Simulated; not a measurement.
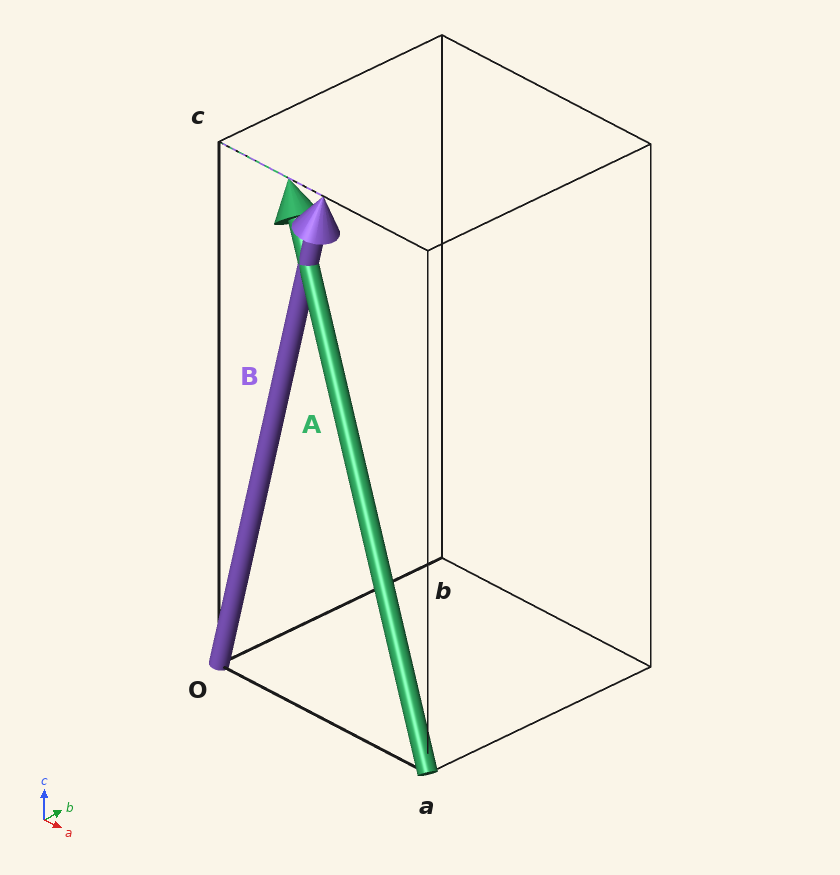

Crystal: TlIO3, the input geometry of an electronic-structure calculation (not necessarily at equilibrium). Each arrow starts at a corner of the unit cell and ends on its surface; where a tip isn't a corner, dashed lines run from it parallel to the axes. Symmetry computed with spglib at a tolerance of 0.002 Å; standard conventional cell.

a = 6.302 Å, b = 6.302 Å, c = 7.966 Å, α = 90.00°, β = 90.00°, γ = 120.00°.

### Which lattice directions are drawn?

Arrow A runs from (1, 0, 0) to (1/3, 0, 1), so [−2 0 3], in four indices [−4 2 2 9]; Arrow B runs from (0, 0, 0) to (1/2, 0, 1), so [1 0 2], in four indices [2 −1 −1 6].

### How long is the vector ua + vb + wc in each case, and what angles do the directions make?

A 27.018 Å; B 17.134 Å. A–B: 49.4°.

### In R3m (No. 160, hexagonal axes), how many directions are equivalent to A (Laue class -3m, both senses counted)?

12.

Time and hardware: the PBE single point behind this (5 atoms in its input) needed 17 s on one thread (processor not recorded). The program was a development build.
